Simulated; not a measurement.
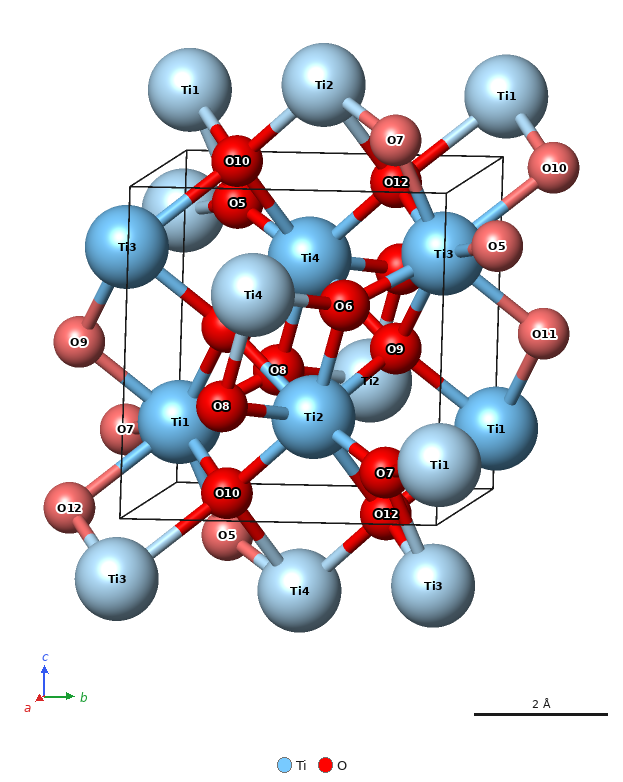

**Figure 1.** The structure (ball-and-stick view of the cell of the calculation, seen slightly off an axis; neighbours outside the cell are drawn fainter; atoms are numbered from 1 in the order of the input). An atom can appear more than once, as a periodic image.

**Two runs on TiO2**

System: TiO2 (12 atoms in the cell).
Method of run A: Kohn-Sham DFT of a periodic cell, PBE, built-in PAW, no spin polarisation.

The structure derives from a Materials Project entry. Text and figures count atoms from 1; the logs count them from 0 in places.

**Input file, run A**
```yaml
crystal:
  lattice:
    - [4.8126997814, 0.0, 0.0]
    - [0.0, 4.87188446, 0.0]
    - [-0.8628854487, 0.0, 4.9665942755]
  atoms:
    - { symbol: Ti, position: [0.27743526, 0.05280836, 0.21314827] }
    - { symbol: Ti, position: [0.72256474, 0.55280836, 0.28685173] }
    - { symbol: Ti, position: [0.72256474, 0.94719164, 0.78685173] }
    - { symbol: Ti, position: [0.27743526, 0.44719164, 0.71314827] }
    - { symbol: O, position: [0.06383822, 0.17696552, 0.85155674] }
    - { symbol: O, position: [0.93616178, 0.67696552, 0.64844326] }
    - { symbol: O, position: [0.93616178, 0.82303448, 0.14844326] }
    - { symbol: O, position: [0.06383822, 0.32303448, 0.35155674] }
    - { symbol: O, position: [0.44536099, 0.75763174, 0.46677186] }
    - { symbol: O, position: [0.55463901, 0.25763174, 0.03322814] }
    - { symbol: O, position: [0.55463901, 0.24236826, 0.53322814] }
    - { symbol: O, position: [0.44536099, 0.74236826, 0.96677186] }
hamiltonian:
  xc: pbe
  pseudopotentials: { kind: paw }
kpoints:
  mp_grid: { grid: [10, 10, 10] }
scf:
  occupations: { method: fermi_dirac, width: 0.05 }
output:
  forces: true
  stress: true
  eigenvalues: true
```

Launched with:
```bash
dft run input.yaml --threads 4 --pin off --max-ram 11264MiB --backend cpu --events-out ev --progress --plain --runs-dir out
```

Hardware: 4 threads of Arm Neoverse V1, 24 GiB of memory available, shared host.

**Output, shortened to warnings, some set-up lines, iterations and results (run A)**
```
Basis set: ecut = 420 eV, 2283 PW (Γ), exchange–correlation on 72×72×72 points (8 copies of the dense FFT grid, shifted against one another)
Symmetry: 4 space group operations
k-points: 312 of 1000
Initial density: superposition of atomic densities (neutral atoms: chi_scale 0, normalization atom), corrected by the library's trained network
[...]
SCF iter   1: F=—  HF=-14554.193319 eV  |F-HF|=—  |Δ(HF+E_count)|=         —  Δρ=8.02e-3  dr2=6.97e-2  ethr=1.77e-3  ⟨swp⟩=5.3  Hψ=71570  notcnv=0
SCF iter   2: F=—  HF=-14554.188815 eV  |F-HF|=—  |Δ(HF+E_count)|=   4.50e-3  Δρ=4.74e-3  dr2=1.64e-2  ethr=7.26e-5  ⟨swp⟩=2.2  Hψ=31240  notcnv=0  defer=1370
SCF iter   3: F=—  HF=-14554.187333 eV  |F-HF|=—  |Δ(HF+E_count)|=   1.48e-3  Δρ=2.00e-3  dr2=1.74e-3  ethr=1.71e-5  ⟨swp⟩=2.0  Hψ=27186  notcnv=0  defer=1058
SCF iter   4: F=—  HF=-14554.188643 eV  |F-HF|=—  |Δ(HF+E_count)|=   1.31e-3  Δρ=7.35e-4  dr2=7.43e-4  ethr=1.81e-6  ⟨swp⟩=2.0  Hψ=24773  notcnv=0  defer=1058
SCF iter   5: F=—  HF=-14554.188605 eV  |F-HF|=—  |Δ(HF+E_count)|=   3.83e-5  Δρ=1.65e-4  dr2=3.55e-5  ethr=7.74e-7  ⟨swp⟩=2.0  Hψ=24097  notcnv=0  defer=1058
SCF iter   6: F=—  HF=-14554.188613 eV  |F-HF|=—  |Δ(HF+E_count)|=   8.03e-6  Δρ=5.74e-5  dr2=4.87e-6  ethr=3.69e-8  ⟨swp⟩=2.4  Hψ=28268  notcnv=0  defer=1058
SCF iter   7: F=—  HF=-14554.188613 eV  |F-HF|=—  |Δ(HF+E_count)|=   2.54e-7  Δρ=1.39e-5  dr2=2.05e-7  ethr=5.07e-9  ⟨swp⟩=2.0  Hψ=24596  notcnv=0  defer=1058
SCF iter   8: F=-14554.188613 eV  HF=-14554.188613 eV  |F-HF|=2.88e-9  |Δ(HF+E_count)|=   1.83e-7  Δρ=4.65e-6  dr2=2.34e-8  ethr=1.04e-10  ⟨swp⟩=8.7  Hψ=67831  notcnv=0
SCF 1 converged in 8 iterations: F = -14554.188613 eV  dr2 = 2.34e-8
SCF converged after 8 iterations
Free energy (F): -14554.188613 eV
Harris-Foulkes:  -14554.188613 eV  (|F-HF|=2.88e-9)
Internal energy: -14554.188613 eV  (E = F + TS)
E sigma→0 (E₀):  -14554.188613 eV
Fermi energy:    11.402862 eV
--- Per-component energies (eV) ---
  E_band       = -662.905692
  E_kinetic    = 2498.487641
  E_local      = -5705.390599  (includes V_loc(G=0)·N_el)
  E_nonlocal   = 394.967314
  E_hartree    = 2176.246749
  E_xc         = -987.361244
  E_vxc        = -1250.871971  (∫ρ·V_xc dr)
  E_paw        = -5444.633442  (= ΣΔE_a)
  E_vpaw       = -952.608287  (= ΣTr[D̂ρ^β])
  E_aug_tail   = 0.020301  (compensation charges beyond the density's cutoff)
  E_ewald      = -7486.525333
  E_smearing   = -0.000000  (= −TS)
  E_closure    = 0.000000  (closes the sum)
  Σ components = -14554.188613   (vs F -14554.188613, Δ=0.00e0)
--- Forces (eV/Å), atoms counted from 1 ---
  atom   1  Ti    -0.00395361     0.08993314     0.08248098
  atom   2  Ti     0.00395361     0.08993314    -0.08248098
  atom   3  Ti     0.00395361    -0.08993314    -0.08248098
  atom   4  Ti    -0.00395361    -0.08993314     0.08248098
  atom   5  O     -0.00098852     0.03412673    -0.07306843
  atom   6  O      0.00098852     0.03412673     0.07306843
  atom   7  O      0.00098852    -0.03412673     0.07306843
  atom   8  O     -0.00098852    -0.03412673    -0.07306843
  atom   9  O     -0.03100972     0.02040105    -0.01723847
  atom  10  O      0.03100972     0.02040105     0.01723847
  atom  11  O      0.03100972    -0.02040105     0.01723847
  atom  12  O     -0.03100972    -0.02040105    -0.01723847
  max |Σ_I F_I| component: 1.73e-17 eV/Å
--- Stress (GPa, compression-positive) ---
        3.970792       0.000000       0.005167
        0.000000       4.101141      -0.000000
        0.005168      -0.000000       4.228695
  P = ⅓ Tr σ = 4.1002 GPa (41.002 kbar)
```

The input of run B differs as follows (lines with − go, lines with + come):
```diff
-  mp_grid: { grid: [10, 10, 10] }
+  mp_grid: { grid: [6, 6, 6] }
+basis:
+  ecutwfc: "300 eV"
```

What does this change do to the results?

The free energy of run B is 357.1 meV per atom higher, the joint effect of these numerical settings, which can't be told apart here. The pressure goes from 4.10 to 3.19 GPa. The largest force goes from 0.122 to 0.260 eV/Å. The number of SCF iterations is the same. The irreducible k-points go from 312 to 80. The plane waves at Γ go from 2283 to 1381. On the same kind of shared host run B took about 0.18 times as long.

**Output, shortened to warnings, some set-up lines, iterations and results (run B)**
```
Warning: basis.ecutwfc = 300 eV is below the records' recommended 420 eV, and the density's cutoff is lower with it unless basis.ecutrho_ratio is high enough to keep the records' density cutoff: compare with a run at a higher cutoff
Basis set: ecut = 300 eV, 1381 PW (Γ), exchange–correlation on 60×60×60 points (8 copies of the dense FFT grid, shifted against one another)
Symmetry: 4 space group operations
k-points: 80 of 216
Initial density: superposition of atomic densities (neutral atoms: chi_scale 0, normalization atom), corrected by the library's trained network
[...]
SCF iter   1: F=—  HF=-14549.923796 eV  |F-HF|=—  |Δ(HF+E_count)|=         —  Δρ=2.58e-2  dr2=3.08e-1  ethr=1.77e-3  ⟨swp⟩=4.9  Hψ=18181  notcnv=0
SCF iter   2: F=—  HF=-14549.899598 eV  |F-HF|=—  |Δ(HF+E_count)|=   2.42e-2  Δρ=1.12e-2  dr2=7.89e-2  ethr=3.21e-4  ⟨swp⟩=2.0  Hψ=8676  notcnv=0  defer=319
SCF iter   3: F=—  HF=-14549.897324 eV  |F-HF|=—  |Δ(HF+E_count)|=   2.27e-3  Δρ=6.18e-3  dr2=1.07e-2  ethr=8.21e-5  ⟨swp⟩=2.0  Hψ=7042  notcnv=0  defer=239
SCF iter   4: F=—  HF=-14549.902776 eV  |F-HF|=—  |Δ(HF+E_count)|=   5.45e-3  Δρ=2.55e-3  dr2=2.21e-3  ethr=1.11e-5  ⟨swp⟩=2.0  Hψ=6063  notcnv=0  defer=239
SCF iter   5: F=—  HF=-14549.903800 eV  |F-HF|=—  |Δ(HF+E_count)|=   1.02e-3  Δρ=8.37e-4  dr2=3.97e-4  ethr=2.30e-6  ⟨swp⟩=2.0  Hψ=6483  notcnv=0  defer=239
SCF iter   6: F=—  HF=-14549.903793 eV  |F-HF|=—  |Δ(HF+E_count)|=   6.74e-6  Δρ=1.20e-4  dr2=1.42e-5  ethr=4.13e-7  ⟨swp⟩=2.0  Hψ=6591  notcnv=0  defer=239
SCF iter   7: F=—  HF=-14549.903672 eV  |F-HF|=—  |Δ(HF+E_count)|=   1.21e-4  Δρ=2.44e-5  dr2=9.68e-7  ethr=1.48e-8  ⟨swp⟩=2.0  Hψ=6939  notcnv=0  defer=239
SCF iter   8: F=-14549.903673 eV  HF=-14549.903673 eV  |F-HF|=3.72e-8  |Δ(HF+E_count)|=   6.60e-7  Δρ=6.54e-6  dr2=6.23e-8  ethr=1.04e-10  ⟨swp⟩=7.7  Hψ=18984  notcnv=0
SCF 1 converged in 8 iterations: F = -14549.903673 eV  dr2 = 6.23e-8
SCF converged after 8 iterations
Free energy (F): -14549.903673 eV
Harris-Foulkes:  -14549.903673 eV  (|F-HF|=3.72e-8)
Internal energy: -14549.903673 eV  (E = F + TS)
E sigma→0 (E₀):  -14549.903673 eV
Fermi energy:    11.380402 eV
--- Per-component energies (eV) ---
  E_band       = -668.048617
  E_kinetic    = 2526.349366
  E_local      = -5701.279529  (includes V_loc(G=0)·N_el)
  E_nonlocal   = 373.136468
  E_hartree    = 2172.943870
  E_xc         = -994.826435
  E_vxc        = -1260.471783  (∫ρ·V_xc dr)
  E_paw        = -5439.779125  (= ΣΔE_a)
  E_vpaw       = -951.740194  (= ΣTr[D̂ρ^β])
  E_aug_tail   = 0.077044  (compensation charges beyond the density's cutoff)
  E_ewald      = -7486.525333
  E_smearing   = -0.000000  (= −TS)
  E_closure    = 0.000000  (closes the sum)
  Σ components = -14549.903673   (vs F -14549.903673, Δ=0.00e0)
--- Forces (eV/Å), atoms counted from 1 ---
  atom   1  Ti    -0.18126520     0.15357228     0.10568686
  atom   2  Ti     0.18126520     0.15357228    -0.10568686
  atom   3  Ti     0.18126520    -0.15357228    -0.10568686
  atom   4  Ti    -0.18126520    -0.15357228     0.10568686
  atom   5  O      0.02235474     0.13227807    -0.18116422
  atom   6  O     -0.02235474     0.13227807     0.18116422
  atom   7  O     -0.02235474    -0.13227807     0.18116422
  atom   8  O      0.02235474    -0.13227807    -0.18116422
  atom   9  O     -0.08167619    -0.00427671    -0.11848082
  atom  10  O      0.08167619    -0.00427671     0.11848082
  atom  11  O      0.08167619     0.00427671     0.11848082
  atom  12  O     -0.08167619     0.00427671    -0.11848082
  max |Σ_I F_I| component: 1.39e-17 eV/Å
--- Stress (GPa, compression-positive) ---
        2.972381       0.000000       0.492905
        0.000000       2.817054      -0.000000
        0.492904      -0.000000       3.765804
  P = ⅓ Tr σ = 3.1851 GPa (31.851 kbar)
```

**The two runs side by side**

| quantity | run A | run B |
| --- | --- | --- |
| outcome | converged | converged |
| free energy per atom (eV) | −1212.8491 | −1212.4920 |
| gap on the mesh (eV) | 2.30 | 2.29 |
| pressure (GPa) | 4.10 | 3.19 |
| largest force (eV/Å) | 0.122 | 0.260 |
| SCF iterations | 8 | 8 |
| irreducible k-points | 312 | 80 |
| plane waves at Γ | 2283 | 1381 |
| wall time (shared host) | 38 s | 6.7 s |

For run B: Warnings: the cutoff is below the recommended one.
